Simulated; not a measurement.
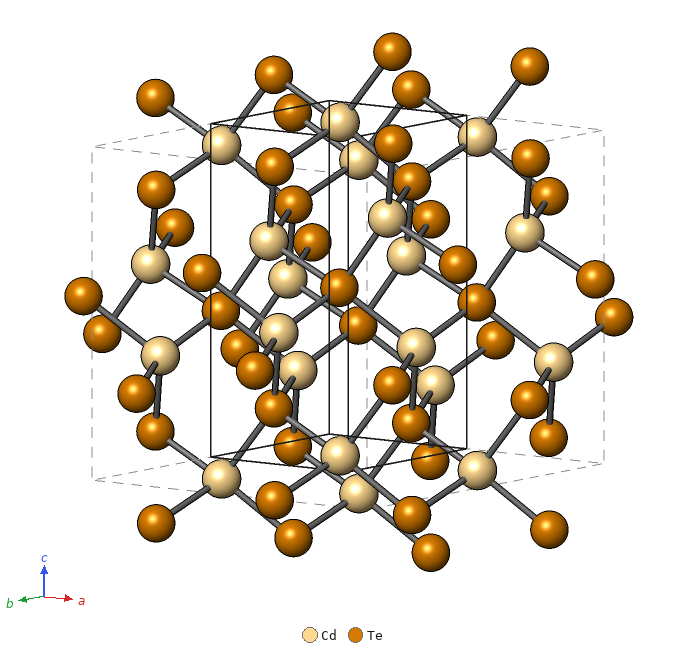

Ball-and-stick drawing of the structure, looking from a general direction. The conventional unit cell (solid box) is repeated to 2×2×1 cells. Some neighbours outside the box are added.

CdTe, space group P3_221 (No. 154), a = 4.48 Å, b = 4.48 Å, c = 10.39 Å, α = 90.00°, β = 90.00°, γ = 120.00°.

Theory: DFT PBE+D3(BJ), scalar-relativistic, plane waves, PAW. Numerical settings: 420 eV cutoff, k-points on a 12×12×4 grid, Gaussian smearing of 0.02 eV, no spin polarisation.

> Metal or not?

A semiconductor at this level, with a gap of 0.39 eV on the k-mesh (the true edges may lie between mesh points, so the gap can be somewhat smaller).

Its origin is a structure listed in the Materials Project, with elements exchanged, so it need not be a known form of the compound. The final geometry of a relaxation with DFT PBE+D3(BJ), scalar-relativistic, plane waves, PAW is shown.

The PBE+D3(BJ) cell relaxation behind this (6 atoms in its input) took 3.1 min of wall time on one thread of Arm Neoverse V1, with a peak memory of 0.78 GiB. The host was shared, and the program was a development build.
